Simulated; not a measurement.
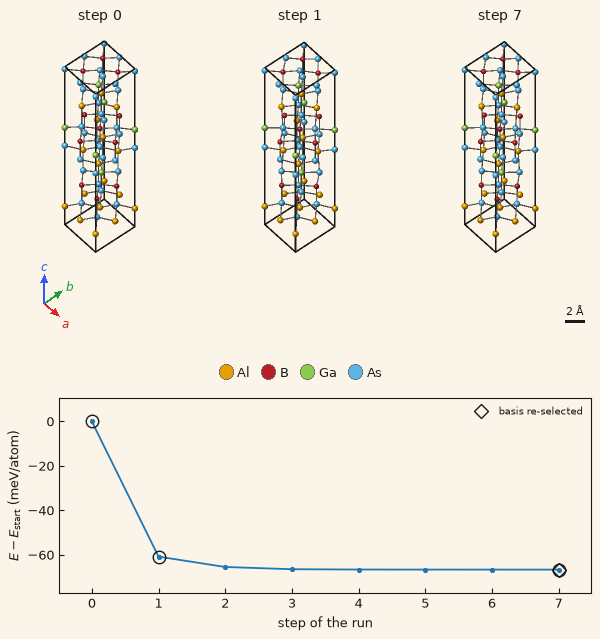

Frames of a relaxation of solid Al₄GaB₃As₈ (set up in R3m), marked on the history of the run. Style: ball-and-stick. Shown: the conventional cell (3 times the calculation's cell) (origin shifted), from a free direction. Lengths and directions refer to the drawn axes.

Case: 3 of 4 Ga sites taken by B, cell and atoms relaxed.

Computed with DFT PBE, scalar-relativistic, plane waves, PAW.

Input
```yaml
crystal:
  lattice:
    - [3.8010567187, -2.1945411198, 6.3357531104]
    - [0.0, 4.3890822395, 6.3357531104]
    - [-3.8010567187, -2.1945411198, 6.3357531104]
  atoms:
    - { symbol: Al, position: [1.0005766021, 1.0005766021, 1.0005766021] }
    - { symbol: Al, position: [0.5005766021, 1.0005766021, 0.5005766021] }
    - { symbol: Al, position: [1.0005766021, 0.5005766021, 0.5005766021] }
    - { symbol: Al, position: [0.5005766021, 0.5005766021, 1.0005766021] }
    - { symbol: B, position: [0.5016274186, 0.5016274186, 0.5016274186] }
    - { symbol: B, position: [0.0016274186, 0.5016274186, 0.0016274186] }
    - { symbol: B, position: [0.5016274186, 0.0016274186, 0.0016274186] }
    - { symbol: Ga, position: [0.0016274186, 0.0016274186, 0.5016274186] }
    - { symbol: As, position: [0.1313669377, 0.1313669377, 0.1313669377] }
    - { symbol: As, position: [0.6313669377, 0.1313669377, 0.6313669377] }
    - { symbol: As, position: [0.1313669377, 0.6313669377, 0.6313669377] }
    - { symbol: As, position: [0.6313669377, 0.6313669377, 0.1313669377] }
    - { symbol: As, position: [0.6164300417, 0.6164300417, 0.6164300417] }
    - { symbol: As, position: [0.1164300417, 0.6164300417, 0.1164300417] }
    - { symbol: As, position: [0.6164300417, 0.1164300417, 0.1164300417] }
    - { symbol: As, position: [0.1164300417, 0.1164300417, 0.6164300417] }
basis:
  ecutwfc: 420
kpoints:
  mp_grid: { grid: [6, 6, 6] }
hamiltonian:
  xc: pbe
scf:
  occupations: { method: gaussian, width: 0.01 }
output:
  forces: true
  stress: true
  eigenvalues: true
relax:
  adjacent_minimum: "off"
  f_tol: 0.015
  max_steps: 60
  cell: { stress_tol: 0.15 }
```

Command:
```bash
dft run input.yaml --threads 2 --pin off --max-ram 5120MiB --backend cpu --events-out ev --progress --plain --runs-dir out
```

Describe the path.

Answer. Over 6 accepted moves (7 points after the start) the energy falls by 66.6 meV per atom. The largest force component goes from 3.6 to 0.0027 eV/Å. Pressure: 1.23 GPa at the start and 0.01 GPa at the end. At 1 point the geometry stayed and the basis and grid were re-selected for the new cell (energy shift of less than 0.05 meV per atom at most each time). As16 moves most relative to the cell: 0.20 Å along −c. Largest moves by element: As 0.20 Å, B 0.05 Å, Al 0.03 Å. Ga stays in place. The volume changes by +0.2 %, with a = b 7.602 → 7.626 Å (+0.3 %), c 19.007 → 18.925 Å (−0.4 %). Near-neighbour distances that change, for instance: Ga8–As16 2.182 → 2.372 Å, Ga8–As10 2.304 → 2.466 Å, B5–As10 2.304 → 2.208 Å, B5–As13 2.182 → 2.118 Å. Bond angles that change, for instance: As11–Al3–As16 113.8° → 104.5°, Al2–As10–Ga8 107.7° → 102.0°, Al1–As16–Al2 104.9° → 110.1°. The space group stays R3m (No. 160). Cost: 6.7 min on 2 threads of Intel(R) Xeon(R) Platinum 8259CL CPU @ 2.50GHz (Skylake/Cascade Lake), on a shared host, peak memory 1.2 GiB. Energy changes below include the shifts from bases selected anew. From step 0 to 1: As atoms move most (0.19 Å), volume −1.0 %, energy −60.8 meV per atom. From step 1 to 7: B atoms move most (0.07 Å), volume +1.2 %, energy −5.9 meV per atom.

```json
{"step": "0", "E − E(0), meV/atom": "0.00", "largest force component, eV/Å": "3.5610", "pressure, GPa": "1.23", "volume, Å³/atom": "19.819", "note": ""}
{"step": "1", "E − E(0), meV/atom": "-60.78", "largest force component, eV/Å": "0.5587", "pressure, GPa": "0.75", "volume, Å³/atom": "19.621", "note": ""}
{"step": "2", "E − E(0), meV/atom": "-65.45", "largest force component, eV/Å": "0.2199", "pressure, GPa": "0.12", "volume, Å³/atom": "19.816", "note": ""}
{"step": "3", "E − E(0), meV/atom": "-66.46", "largest force component, eV/Å": "0.0821", "pressure, GPa": "-0.09", "volume, Å³/atom": "19.889", "note": ""}
{"step": "4", "E − E(0), meV/atom": "-66.59", "largest force component, eV/Å": "0.0384", "pressure, GPa": "-0.03", "volume, Å³/atom": "19.870", "note": ""}
{"step": "5", "E − E(0), meV/atom": "-66.61", "largest force component, eV/Å": "0.0158", "pressure, GPa": "0.01", "volume, Å³/atom": "19.861", "note": ""}
{"step": "6", "E − E(0), meV/atom": "-66.62", "largest force component, eV/Å": "0.0027", "pressure, GPa": "0.01", "volume, Å³/atom": "19.860", "note": ""}
{"step": "7", "E − E(0), meV/atom": "-66.63", "largest force component, eV/Å": "0.0027", "pressure, GPa": "0.01", "volume, Å³/atom": "19.860", "note": "same geometry, new basis"}
```
